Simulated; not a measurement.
Single-point calculation of Al$_{16}$In$_{16}$Sb$_{31}$Se (charge +1) (part 2 of 2)

Al$_{16}$In$_{16}$Sb$_{31}$Se (defect cell, 64 atoms in the cell, total charge +1); DFT PBE, scalar-relativistic, plane waves, PAW, spin-polarised; cutoff 420 eV, 1×1×1 k-mesh, Gaussian smearing of 0.05 eV, collinear spins. The structure derives from a Materials Project entry.

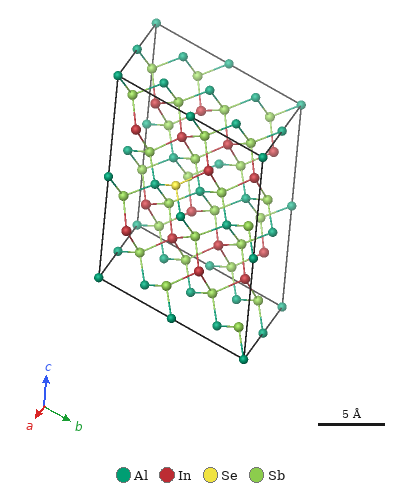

Fig. 1: The input geometry (ball-and-stick view of the cell of the calculation, seen slightly off an axis). An atom can appear more than once, as a periodic image.

## Output, continued
```
Per-site moments (μB) at R_I (Å): [(3.784164492773943e-8, 1.1101452237124085), (1.924165542788524e-7, 1.1090458489392936), (-6.5429625663678594e-6, 1.0658627807778474), (-9.972991188641019e-8, 1.1091951554944972), (-6.569280024403941e-6, 1.0661160704500134), (-8.514095724469884e-8, 1.1090933097821967), (4.699506433112263e-7, 1.1091319598842717), (-9.718659994506608e-8, 1.1091201597904774), (1.898008975848281e-7, 1.1091399179744525), (3.830602944934833e-8, 1.1101898305046543), (1.93265273094376e-7, 1.1091448900770007), (3.874565586049474e-8, 1.1101353430734127), (1.9411264826611534e-7, 1.1093018436612532), (3.826598572179686e-8, 1.1101146849564525), (-8.843370277523429e-8, 1.1092409264084075), (4.648800455061425e-7, 1.1092356370367662), (-1.85262834421713e-8, 1.164050645929123), (-4.9972425403093165e-8, 1.1629322734426555), (-7.227052327335319e-7, 1.1619846897893256), (3.8220000187686415e-8, 1.163536311055242), (-4.947305785741283e-8, 1.1629300627757868), (3.696167016254053e-8, 1.1636946721445143), (-3.0014639245099535e-9, 1.164779151283616), (-1.9546455672737788e-8, 1.164060801033188), (-4.861684481926624e-8, 1.1628253565656663), (3.7951562094284184e-8, 1.1636582103173163), (-7.185351848485661e-7, 1.1622153424235104), (-5.010948934252327e-9, 1.1654639224633454), (-3.851341428689454e-9, 1.1646368592165002), (3.895198455646076e-8, 1.1636342924192384), (-8.110630939572953e-9, 1.1656117333235325), (-4.92149729307767e-8, 1.1629200983284849), (4.842393587235217e-7, 1.0658627807778474), (1.5113882977122097e-6, 1.1131333458000605), (4.357942624524457e-9, 1.1091201597904774), (-1.1469270322371586e-7, 1.1104916502668458), (1.4303870221401277e-7, 1.1102085969732942), (-4.779352593969504e-8, 1.1099096883972108), (2.3743318713340792e-7, 1.1118479496665803), (-4.813151043822036e-8, 1.1098934616534004), (1.8823495011350903e-7, 1.109374045410948), (1.4038522264986253e-7, 1.1101928224247684), (1.8632208217519672e-7, 1.1094810232473085), (2.3796964477395702e-7, 1.1119140571737904), (5.2043444122498405e-9, 1.1091951554944972), (4.872918432493862e-8, 1.110244214356749), (1.7054676634073004e-8, 1.1148772020734123), (1.5102748842186039e-6, 1.113153145121512), (1.4879186322107842e-6, 1.107382028028537), (1.0910662742238921e-7, 1.1101452237124085), (1.492794096470866e-6, 1.1072758231137012), (4.124799893964432e-7, 1.1092456995311424), (5.29222541533528e-8, 1.1091319598842717), (1.0475049683395012e-7, 1.1101353430734127), (1.4785929098789546e-6, 1.107060250617582), (1.0544133763117269e-7, 1.1101146849564525), (1.0744600717112402e-7, 1.1101898305046543), (1.4758737643776963e-6, 1.107219378588195), (4.1361190835173614e-7, 1.1092439746543616), (4.733793017170503e-8, 1.1092530599206472), (4.12784226709185e-7, 1.1090933097821967), (5.022288540943536e-8, 1.1091399179744525), (4.1586119770499264e-7, 1.1092409264084075), (5.43415407144346e-8, 1.1090458489392936)]
Free energy (F): -304666.882096 eV
Harris-Foulkes:  -304666.882096 eV  (|F-HF|=3.90e-9)
Internal energy: -304666.881708 eV  (E = F + TS)
E sigma→0 (E₀):  -304666.881902 eV
Entropy (-TS):   -0.000388 eV (-0.006 meV/atom)
Fermi energy:    6.642120 eV
--- Per-component energies (eV) ---
  E_band       = -7891.530872
  E_kinetic    = 10774.025460
  E_local      = -85789.380648  (includes V_loc(G=0)·N_el)
  E_nonlocal   = 16707.235821
  E_hartree    = 37820.673831
  E_xc         = -8443.597106
  E_vxc        = -5093.373960  (∫ρ·V_xc dr)
  E_paw        = -217762.989046  (= ΣΔE_a)
  E_vpaw       = -20131.382841  (= ΣTr[D̂ρ^β])
  E_aug_tail   = -0.000257  (compensation charges beyond the density's cutoff)
  E_ewald      = -57972.849763
  E_smearing   = -0.000388  (= −TS)
  E_closure    = 0.000000  (closes the sum)
  E_deformation_potential = 12.018167  (in the stress; not in F)
  Σ components = -304666.882096   (vs F -304666.882096, Δ=0.00e0)
--- Forces (eV/Å), atoms counted from 1 ---
  atom   1  Al     0.02329774     0.06688065    -0.00574077
  atom   2  Al     0.00587499     0.04505398     0.02044814
  atom   3  Al    -0.00048877    -0.08450949    -0.05238499
  atom   4  Al     0.00072063    -0.03931540     0.01532473
  atom   5  Al    -0.00074812     0.08499310    -0.05275231
  atom   6  Al     0.00060493    -0.04106971     0.02822137
  atom   7  Al    -0.00143060    -0.03148338    -0.04008706
  atom   8  Al     0.00053823     0.04023073     0.01506018
  atom   9  Al    -0.00476657     0.04351776     0.02065696
  atom  10  Al     0.02315257    -0.06646684    -0.00610988
  atom  11  Al     0.00479438    -0.04567984     0.01930826
  atom  12  Al    -0.02339433     0.06750866    -0.00430934
  atom  13  Al    -0.00441769    -0.04499411     0.01937609
  atom  14  Al    -0.02546169    -0.06552324    -0.00470931
  atom  15  Al    -0.00097009     0.04332292     0.02652053
  atom  16  Al    -0.00085336     0.02880022    -0.04047437
  atom  17  In     0.01690131    -0.00189772    -0.02599768
  atom  18  In    -0.01896720     0.00300440    -0.02428341
  atom  19  In     0.11657982     0.00186477     0.08759819
  atom  20  In    -0.03695395     0.01953948     0.01619389
  atom  21  In     0.02176016     0.00337108    -0.02571400
  atom  22  In    -0.03889371    -0.01833156     0.01722945
  atom  23  In     0.01860215    -0.00016010     0.06196702
  atom  24  In    -0.01913933    -0.00057123    -0.02676848
  atom  25  In    -0.01884406    -0.00405236    -0.02583580
  atom  26  In     0.03646917     0.01845953     0.01491355
  atom  27  In    -0.11885071     0.00165749     0.08550684
  atom  28  In     0.01808084     0.00165622    -0.02778778
  atom  29  In    -0.01760629    -0.00103704     0.06029627
  atom  30  In     0.03616025    -0.01726983     0.01498119
  atom  31  In    -0.01771185     0.00004269    -0.02998291
  atom  32  In     0.02049736    -0.00694624    -0.02681805
  atom  33  Se    -0.00332432     0.00175438     0.03477651
  atom  34  Sb     0.00007508    -0.02275762     0.03518687
  atom  35  Sb     0.00312318     0.00356766    -0.00581793
  atom  36  Sb     0.00091111     0.00091898     0.00795395
  atom  37  Sb     0.00176441     0.00031530     0.01441830
  atom  38  Sb    -0.00201026    -0.00015147     0.00565932
  atom  39  Sb     0.00320912    -0.00488435     0.00983638
  atom  40  Sb     0.00003815     0.00170433     0.00513872
  atom  41  Sb     0.01939088     0.00031111    -0.03571248
  atom  42  Sb    -0.00345989    -0.00030476     0.01217693
  atom  43  Sb    -0.02051829     0.00041150    -0.03652019
  atom  44  Sb     0.00175368    -0.00246952     0.01080304
  atom  45  Sb     0.00192964    -0.00463100    -0.00729825
  atom  46  Sb     0.00124896     0.00056893     0.00278077
  atom  47  Sb    -0.00062479    -0.00115170    -0.00728758
  atom  48  Sb    -0.00034861     0.02672027     0.03339778
  atom  49  Sb    -0.01528186    -0.03258782     0.00167622
  atom  50  Sb     0.00375160    -0.01599216    -0.00238774
  atom  51  Sb     0.01805851    -0.03637251     0.00240389
  atom  52  Sb    -0.04035827     0.02611224    -0.03344380
  atom  53  Sb     0.00498379     0.01700396    -0.00800349
  atom  54  Sb    -0.00335755    -0.01357657    -0.00446829
  atom  55  Sb     0.02343362     0.03270461    -0.00191590
  atom  56  Sb    -0.00709168     0.01329515    -0.00537908
  atom  57  Sb     0.00380500     0.01594666    -0.00284576
  atom  58  Sb    -0.01656376     0.03402988    -0.00014932
  atom  59  Sb     0.03961681    -0.02551514    -0.03522691
  atom  60  Sb    -0.00729213     0.01751979    -0.00792358
  atom  61  Sb     0.03841270     0.02632624    -0.03619390
  atom  62  Sb    -0.00366261    -0.01922782    -0.00838768
  atom  63  Sb    -0.03873568    -0.02226301    -0.03222112
  atom  64  Sb     0.00258710    -0.01792149    -0.00886646
  max |Σ_I F_I| component: 5.73e-6 eV/Å
--- Band table (eV) ---
  k-point 0 ↑: bands = ["-41.6987", "-41.6986", "-41.6839", "-41.6760", "-41.6734", "-21.8994", "-21.8988", "-21.8899", "-21.8894", "-21.8725", ... 233 levels left out ..., "-3.2350", "-3.2118", "-3.1807", "-3.1576", "-3.1571", "-3.1470", "-3.1438", "-3.1412", "-3.0003", "-2.8183", "-2.8029", "-2.7495", "-2.7373", "-2.7333", "-2.6739", "-2.6709", "-2.5186", "-2.3439", "-2.3193", "-2.3153", "-2.3053", "-2.3008", "-2.2956", "-2.2868", "-2.1784", "-2.1334", "-2.1163", "-2.0994", "-2.0828",
      "0.7809", "0.8144", "0.8152", "0.9942", "1.0000", "1.0518", "1.0858", "1.1597", "1.1890", "1.2022", "1.2352", "1.2962", "1.2992", "1.3000", "1.3075", "1.3086", "1.3130", "1.7438", "1.7745", "1.9036", "1.9322", "2.3801", "2.4343", "2.5487", "2.5619", "2.6254", "2.6375", "2.6406", "2.6534", "2.7993", "3.1430", "3.1624", "3.2649", "3.4437", "3.5213", "3.5262", "3.5492", "3.5504", "3.5514", "3.5935",
      "3.6712", "3.7210", "3.7323", "3.8218", "3.9211", "3.9408", "4.0085", "4.0668", "4.1691", "4.2342", "4.2887", "4.3747", "4.3952", "4.4050", "4.4567", "4.4744", "4.4793", "4.4803", "4.4931", "4.4938", "4.4963", "4.6557", "4.7730", "4.7766", "4.8240", "4.8544", "4.8549", "4.8615", "4.8775", "4.8802", "4.8807", "5.0989", "5.2049", "5.2382", "5.2854", "5.2972", "5.3023", "5.4398", "5.4810", "5.4982",
      "5.5186", "5.5339", "5.5388", "5.5511", "5.5619", "5.6060", "5.6089", "5.6609", "5.6753", "5.7256", "5.7952", "5.8860", "5.8994", "6.3578", "6.5218", "6.5246", "6.7540", "7.1781", "7.2025", "7.4405", "7.4493", "7.5332", "7.8501", "7.8747", "7.8884", "7.9581", "7.9940", "8.2104", "8.4001", "8.4413", "8.4727", "8.4944", "8.6135", "8.7304", "8.8479", "8.8638", "8.8845", "8.8917", "8.8949", "8.9749",
      "9.0955", "9.1879", "9.2407", "9.2823", "9.2897", "9.3106", "9.3274", "9.3430", "9.3447", "9.3562", "9.4611", "9.5017", "9.5025", "9.5411", "9.5858", "9.6180", "9.6202", "9.6247", "9.6489", "9.6527", "9.6633", "9.6732", "9.9895", "10.0216", "10.1332", "10.2269", "10.2278", "10.2648", "10.3171", "10.3430", "10.3960", "10.4718", "10.5100", "10.5429", "10.5688", "10.5722", "10.5771", "10.5844", "10.5901", "10.6243",
      "10.6811", "10.6853", "10.7727", "10.8370", "10.8377", "10.8721", "10.8960", "10.9249", "10.9251", "10.9446", "10.9588"]
  k-point 0 ↓: bands = ["-41.6987", "-41.6986", "-41.6839", "-41.6760", "-41.6734", "-21.8994", "-21.8988", "-21.8899", "-21.8894", "-21.8725", ... 233 levels left out ..., "-3.2350", "-3.2118", "-3.1807", "-3.1576", "-3.1571", "-3.1470", "-3.1438", "-3.1412", "-3.0003", "-2.8183", "-2.8029", "-2.7495", "-2.7373", "-2.7333", "-2.6739", "-2.6709", "-2.5186", "-2.3439", "-2.3193", "-2.3153", "-2.3053", "-2.3008", "-2.2956", "-2.2868", "-2.1784", "-2.1334", "-2.1163", "-2.0994", "-2.0828",
      "0.7809", "0.8144", "0.8152", "0.9942", "1.0000", "1.0518", "1.0858", "1.1597", "1.1890", "1.2022", "1.2352", "1.2962", "1.2992", "1.3000", "1.3075", "1.3086", "1.3130", "1.7438", "1.7745", "1.9036", "1.9322", "2.3801", "2.4343", "2.5487", "2.5619", "2.6254", "2.6375", "2.6406", "2.6534", "2.7993", "3.1430", "3.1624", "3.2648", "3.4437", "3.5213", "3.5262", "3.5492", "3.5504", "3.5514", "3.5935",
      "3.6712", "3.7210", "3.7323", "3.8218", "3.9211", "3.9408", "4.0085", "4.0668", "4.1691", "4.2342", "4.2887", "4.3747", "4.3952", "4.4050", "4.4567", "4.4744", "4.4793", "4.4803", "4.4931", "4.4938", "4.4963", "4.6557", "4.7730", "4.7766", "4.8240", "4.8544", "4.8549", "4.8615", "4.8775", "4.8802", "4.8807", "5.0989", "5.2049", "5.2382", "5.2854", "5.2972", "5.3023", "5.4398", "5.4810", "5.4982",
      "5.5186", "5.5339", "5.5388", "5.5511", "5.5619", "5.6061", "5.6089", "5.6609", "5.6753", "5.7256", "5.7952", "5.8860", "5.8994", "6.3578", "6.5218", "6.5246", "6.7540", "7.1781", "7.2025", "7.4405", "7.4493", "7.5332", "7.8501", "7.8747", "7.8884", "7.9581", "7.9941", "8.2104", "8.4001", "8.4413", "8.4727", "8.4944", "8.6135", "8.7304", "8.8479", "8.8638", "8.8845", "8.8917", "8.8949", "8.9749",
      "9.0955", "9.1879", "9.2407", "9.2823", "9.2897", "9.3105", "9.3274", "9.3430", "9.3447", "9.3562", "9.4611", "9.5017", "9.5025", "9.5411", "9.5858", "9.6180", "9.6202", "9.6247", "9.6489", "9.6527", "9.6633", "9.6732", "9.9895", "10.0216", "10.1332", "10.2269", "10.2278", "10.2648", "10.3171", "10.3430", "10.3960", "10.4718", "10.5100", "10.5429", "10.5688", "10.5722", "10.5771", "10.5844", "10.5901", "10.6243",
      "10.6811", "10.6853", "10.7727", "10.8370", "10.8377", "10.8721", "10.8960", "10.9249", "10.9251", "10.9446", "10.9588"]
--- Löwdin populations: 64 sites ---
  site symbol       q [e]    m [muB]
     0     Al      2.9308     0.0000
     1     Al      2.9351     0.0000
     2     Al      2.8174    -0.0000
     3     Al      2.9310    -0.0000
     4     Al      2.8173    -0.0000
     5     Al      2.9369    -0.0000
     6     Al      2.9257     0.0000
     7     Al      2.9311    -0.0000
     8     Al      2.9350     0.0000
     9     Al      2.9307     0.0000
    10     Al      2.9351     0.0000
    11     Al      2.9307     0.0000
    12     Al      2.9349     0.0000
    13     Al      2.9307     0.0000
    14     Al      2.9368    -0.0000
    15     Al      2.9258     0.0000
    16     In     13.0147     0.0000
    17     In     13.0175    -0.0000
    18     In     12.8939    -0.0000
    19     In     13.0048     0.0000
    20     In     13.0175    -0.0000
    21     In     13.0048     0.0000
    22     In     13.0109    -0.0000
    23     In     13.0147     0.0000
    24     In     13.0175    -0.0000
    25     In     13.0048     0.0000
    26     In     12.8939    -0.0000
    27     In     13.0111    -0.0000
    28     In     13.0108    -0.0000
    29     In     13.0049     0.0000
    30     In     13.0111    -0.0000
    31     In     13.0175    -0.0000
    32     Se     16.1764     0.0000
    33     Sb     14.9645     0.0000
    34     Sb     14.9550     0.0000
    35     Sb     14.9578    -0.0000
    36     Sb     14.9565     0.0000
    37     Sb     14.9594    -0.0000
    38     Sb     14.9551     0.0000
    39     Sb     14.9594    -0.0000
    40     Sb     14.9480     0.0000
    41     Sb     14.9565     0.0000
    42     Sb     14.9479     0.0000
    43     Sb     14.9551     0.0000
    44     Sb     14.9550     0.0000
    45     Sb     14.9608     0.0000
    46     Sb     14.9509    -0.0000
    47     Sb     14.9644     0.0000
    48     Sb     14.9615     0.0000
    49     Sb     14.9557     0.0000
    50     Sb     14.9616     0.0000
    51     Sb     14.9572     0.0000
    52     Sb     14.9567     0.0000
    53     Sb     14.9557     0.0000
    54     Sb     14.9617     0.0000
    55     Sb     14.9558     0.0000
    56     Sb     14.9557     0.0000
    57     Sb     14.9617     0.0000
    58     Sb     14.9570     0.0000
    59     Sb     14.9567     0.0000
    60     Sb     14.9571     0.0000
    61     Sb     14.9567     0.0000
    62     Sb     14.9569     0.0000
    63     Sb     14.9567     0.0000
  spilling = 0.002061 (of n_electrons = 736.000000)
--- Bader charges: 64 sites ---
  site symbol  charge [e]  shift [e]    m [muB]
     0     Al      1.6758     0.0027     0.0000
     1     Al      1.6870     0.0027     0.0000
     2     Al      1.7237     0.0025     0.0000
     3     Al      1.6850     0.0027     0.0000
     4     Al      1.7231     0.0025     0.0000
     5     Al      1.6853     0.0027     0.0000
     6     Al      1.6720     0.0027     0.0000
     7     Al      1.6852     0.0027     0.0000
     8     Al      1.6867     0.0027     0.0000
     9     Al      1.6756     0.0027     0.0000
    10     Al      1.6869     0.0027     0.0000
    11     Al      1.6759     0.0027     0.0000
    12     Al      1.6864     0.0027     0.0000
    13     Al      1.6758     0.0027     0.0000
    14     Al      1.6854     0.0027     0.0000
    15     Al      1.6722     0.0027     0.0000
    16     In      0.4857     0.0004     0.0000
    17     In      0.4844     0.0004     0.0000
    18     In      0.5845     0.0003     0.0000
    19     In      0.4940     0.0003     0.0000
    20     In      0.4844     0.0004     0.0000
    21     In      0.4940     0.0003     0.0000
    22     In      0.4871     0.0003     0.0000
    23     In      0.4857     0.0004     0.0000
    24     In      0.4844     0.0004     0.0000
    25     In      0.4940     0.0003     0.0000
    26     In      0.5846     0.0003     0.0000
    27     In      0.4896     0.0004     0.0000
    28     In      0.4871     0.0003     0.0000
    29     In      0.4940     0.0003     0.0000
    30     In      0.4895     0.0004     0.0000
    31     In      0.4844     0.0004     0.0000
    32     Se     -1.1717     0.0004     0.0000
    33     Sb     -1.0503     0.0012     0.0000
    34     Sb     -1.0625     0.0012     0.0000
    35     Sb     -1.0597     0.0012     0.0000
    36     Sb     -1.0624     0.0012     0.0000
    37     Sb     -1.0644     0.0012     0.0000
    38     Sb     -1.0560     0.0012     0.0000
    39     Sb     -1.0642     0.0012     0.0000
    40     Sb     -1.0430     0.0012     0.0000
    41     Sb     -1.0624     0.0012     0.0000
    42     Sb     -1.0423     0.0012     0.0000
    43     Sb     -1.0560     0.0012     0.0000
    44     Sb     -1.0627     0.0012     0.0000
    45     Sb     -1.0661     0.0012     0.0000
    46     Sb     -1.0392     0.0012     0.0000
    47     Sb     -1.0507     0.0012     0.0000
    48     Sb     -1.0725     0.0012     0.0000
    49     Sb     -1.0586     0.0012     0.0000
    50     Sb     -1.0727     0.0012     0.0000
    51     Sb     -1.0460     0.0012     0.0000
    52     Sb     -1.0672     0.0012     0.0000
    53     Sb     -1.0585     0.0012     0.0000
    54     Sb     -1.0728     0.0012     0.0000
    55     Sb     -1.0582     0.0012     0.0000
    56     Sb     -1.0582     0.0012     0.0000
    57     Sb     -1.0729     0.0012     0.0000
    58     Sb     -1.0456     0.0012     0.0000
    59     Sb     -1.0666     0.0012     0.0000
    60     Sb     -1.0461     0.0012     0.0000
    61     Sb     -1.0669     0.0012     0.0000
    62     Sb     -1.0456     0.0012     0.0000
    63     Sb     -1.0673     0.0012     0.0000
  estimated error of the sums over rays = 5.9e-4 e
```

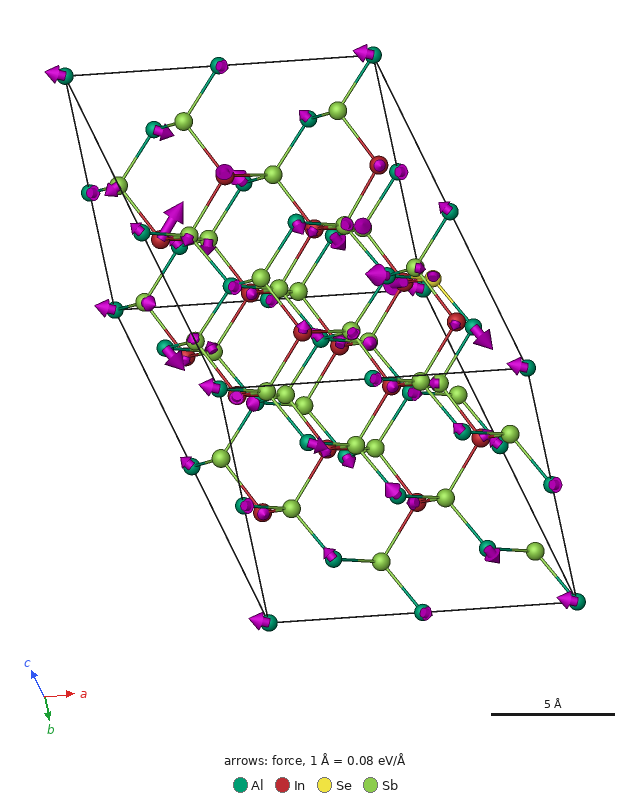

Fig. 2: Forces on the atoms as pink arrows (ball-and-stick view of the cell of the calculation, seen at an oblique angle); the smallest are left out. The largest act on In19, In27 (0.15 eV/Å); Al3, Al5 (0.10 eV/Å); Al1, Al10, Al12, Al14 (0.07 eV/Å); In23, In29 (0.06 eV/Å), among others. Atoms are counted from 1 in the order of the input and aren't labelled in the picture. 

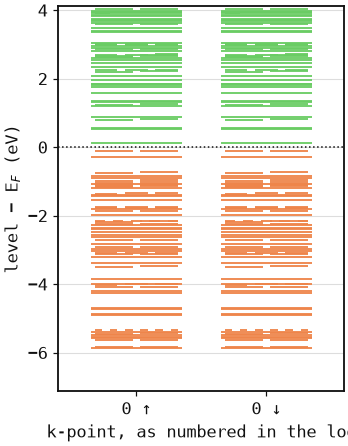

Fig. 3: Kohn–Sham levels near the Fermi level (dotted) at the few k-points that the log prints; levels within 0.02 eV of each other stand side by side. Among these points the highest filled and lowest empty levels are 0.23 eV apart, which is the gap on the mesh.

Time and hardware: the run behind this (64 atoms in its input) took 2.1 min of wall time on 8 threads of Arm Neoverse V2, with a peak memory of 5 GiB. Command: `dft run input.yaml --threads 8 --pin off --max-ram 16384MiB --backend cpu --events-out ev --progress --plain --runs-dir out`. The host was shared, so the time is rough. The program was a development build.
